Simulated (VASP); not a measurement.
Pd

```cif
data_structure
_symmetry_space_group_name_H-M 'P 1'
_symmetry_Int_Tables_number 1
_cell_length_a 2.6368
_cell_length_b 2.7292
_cell_length_c 2.7355
_cell_angle_alpha 109.103
_cell_angle_beta 107.816
_cell_angle_gamma 109.696
_cell_volume 15.48
loop_
_atom_site_label
_atom_site_type_symbol
_atom_site_fract_x
_atom_site_fract_y
_atom_site_fract_z
_atom_site_occupancy
Pd1 Pd 0.00000 0.00000 0.00000 1
```

Space group P-1; a structure from a database of computed crystals, not necessarily the ambient phase; computed pressure about −8 GPa in this cell.

The calculation used VASP 6.6.1, Kohn-Sham DFT of a periodic cell, PBEsol, VASP PAW PBE potentials, recommended.

### Predict the valence pseudo-density and electron localisation function between the atoms.

Pd–Pd (2.74 Å): ρ at the midpoint is about 0.29 e/Å³; the ELF is about 0.20 at the midpoint: no localised pair shows between them.
Pd–Pd (2.78 Å): ρ at the midpoint is about 0.27 e/Å³; the ELF is about 0.20 at the midpoint; no shared electron pair shows on this line.

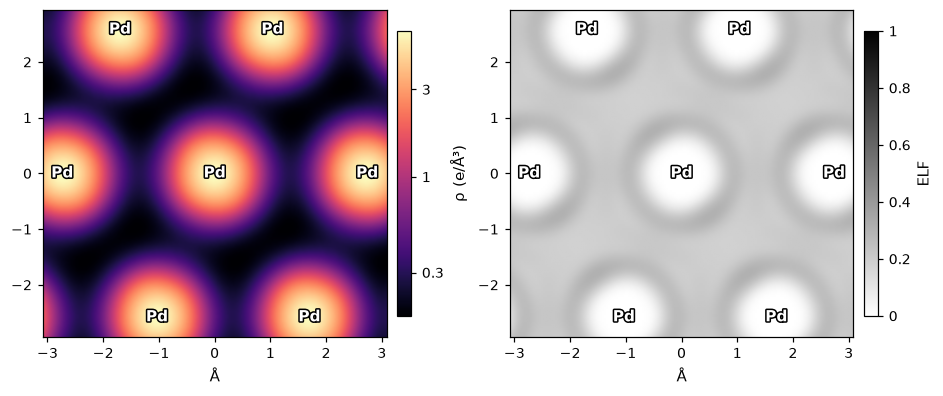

Computed valence pseudo-density and electron localisation function on the (11̄0) plane of the conventional cell, in this order. 

The density is the valence pseudo-density of a PAW calculation; it isn't the true density close to the nuclei.

Time and hardware: the PBEsol single point behind this took 24 s on one MPI rank of Intel Xeon Platinum 8559C (Emerald Rapids). Launch command: `mpirun -np 1 vasp_std > vasp.out`. The host was shared with other jobs.
